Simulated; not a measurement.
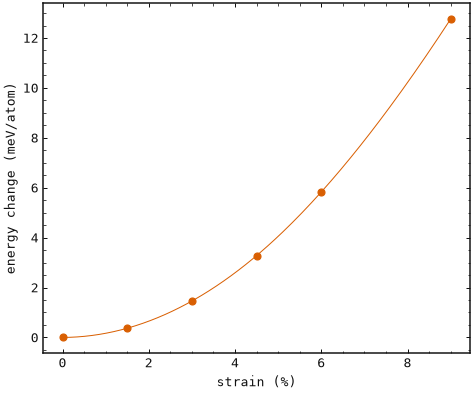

Plotted: energy change against strain.

Computed with an electronic-structure code: energy, stress and cell of a relaxed crystal along a series of strains, atoms and what the cell freedom names relaxed within the symmetry; stress is positive in compression; plane waves with PAW datasets, Γ-centred k mesh; energies extrapolated to zero smearing. Level: PBE, no spin polarisation.

For which of these solids was it computed?
A. TiC, Fm-3m (No. 225), 10.2 Å³/atom, strain kind isotropic
B. Cu₂O, Pn-3m (No. 224), 13.2 Å³/atom, strain kind uniaxial a
C. SnSe, Fm-3m (No. 225), 27.8 Å³/atom, strain kind shear ca

Answer. C, SnSe: energy change from 0.00 meV/atom to 12.76 meV/atom. The others give: TiC, energy change from 0 meV/atom to 310 meV/atom; Cu₂O, energy change from 0.00 meV/atom to 1.06 meV/atom.

For Cu₂O, limits of the calculation: a crossing between the sampled k points may be missed.

For SnSe, limits of the calculation: a crossing between the sampled k points may be missed; narrow smearing for a metal.

For TiC, limits of the calculation: far from the equilibrium volume.

Wall-clock times: PBE single point (14 runs, 4 to 6 atoms), 6.5 to 37 s each; PBE cell relaxation (6 runs, 6 atoms), 48 to 89 s each. They ran on one thread of various AMD EPYC, Arm Neoverse and Intel Xeon processors. Each time covers all that its run computed. The hosts were shared, and the program was a development build.
